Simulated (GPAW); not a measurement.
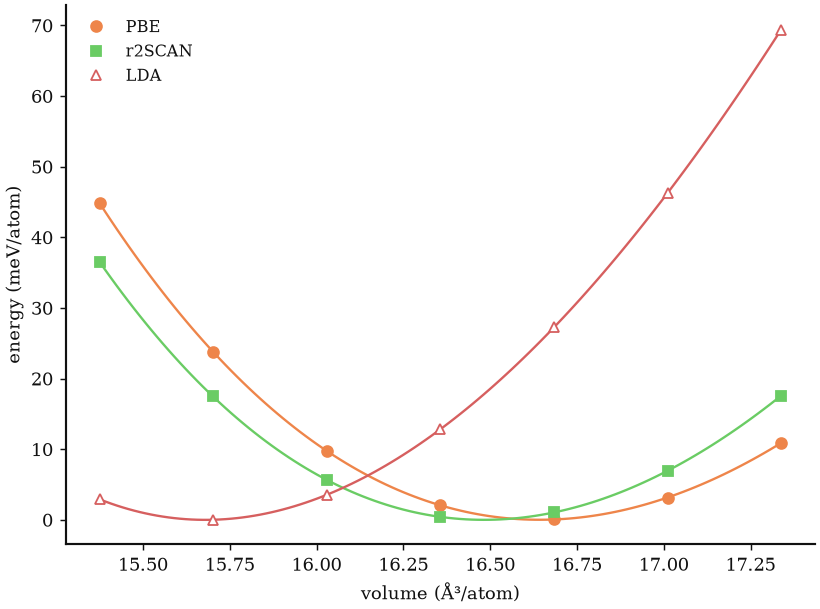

How it was computed, with GPAW 26.7.0: PAW DFT in plane waves, on a grid or in atomic orbitals, no spin polarisation; energies at scaled volumes of the given cell, shape and fractions fixed, counted from the fit's minimum, third-order Birch-Murnaghan fit. All runs: no spin polarisation.

- k mesh: 5×5×3
- occupations: Fermi–Dirac
- smearing width: 0.05 eV
- potentials: GPAW PAW data sets (gpaw data 1.2.1)
- wave cutoff: 800 eV

**Figure.** Energy against volume, with one curve for each functional, for La₂O₃ (space group P-3m1).

The fitted equilibrium volumes, smallest first, are LDA 15.680, r2SCAN 16.482, PBE 16.643 Å³/atom. The fitted bulk moduli, smallest first, are PBE 129.1, r2SCAN 138.8, LDA 151.8 GPa.

Keep in mind: compensation charges of f shells cut short; the atomic fractions, and in a volume scan the shape, are frozen while scaling, which makes layered, chain and framework solids too stiff.

Run times: 3 timed runs behind this (inputs of 5 atoms) needed 5 to 6.5 min of wall time each, on 1 to 4 threads or MPI ranks of various Arm Neoverse and Intel Xeon processors. The hosts were shared, so the times are rough.
